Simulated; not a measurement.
The coordinates of a crystal:

```
Al Ir
1.0
     2.89094    0.00000    0.00000
     0.00000    2.89094    0.00000
     0.00000    0.00000    2.93586
Al Ir
1 1
Cartesian
  0.0000 0.0000 0.0588
  1.4455 1.4455 1.4091
```

Q: Describe what this structure looks like.

A: This is AlIr. It belongs to space group P4mm (No. 99) and has a primitive tetragonal lattice. Atoms per cell: 2 (1 Al, 1 Ir). About every Al there are eight Ir in a cubic arrangement at 2.45 to 2.59 Å. Each Ir atom is coordinated by eight Al in a cubic arrangement at 2.45 to 2.59 Å. Some metal-metal contacts may not be counted. The bonds build a three-dimensional framework.

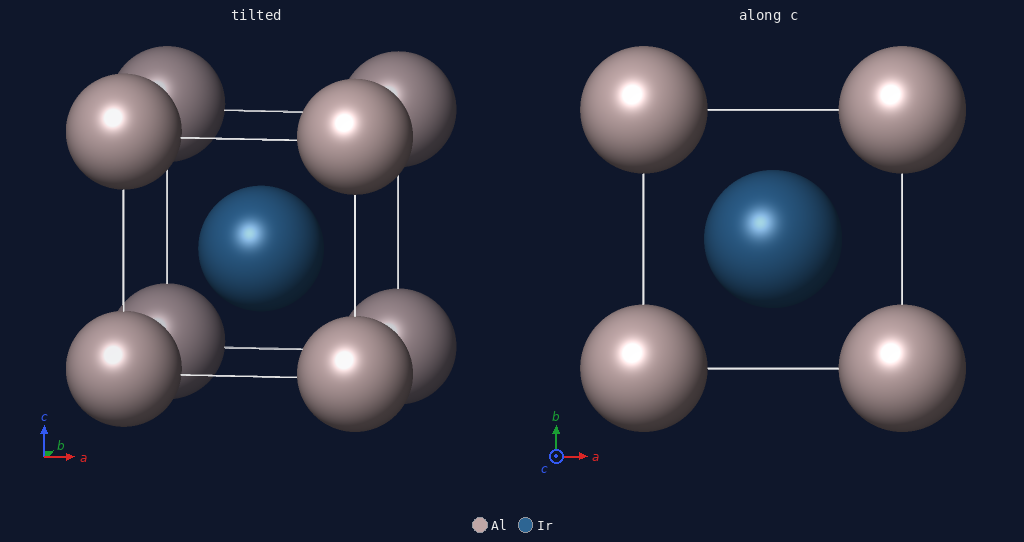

Spheres-only representation of a periodic structure, projected slightly off an axis and along the c axis. One conventional unit cell is outlined, and atoms on its boundary appear in each equivalent place.

The structure comes from a structure listed in the Materials Project. The cell was then strained or its atoms displaced on purpose. It went into a calculation with the program.

At this level of theory the cell isn't at rest (compressed, at 35 GPa and forces up to 1.3 eV/Å), so its distances can differ from those at equilibrium, the more so the softer the solid.

Time and hardware: the PBE single point behind this (2 atoms in its input) took 5.5 s on one thread (processor not recorded). The program was a development build.
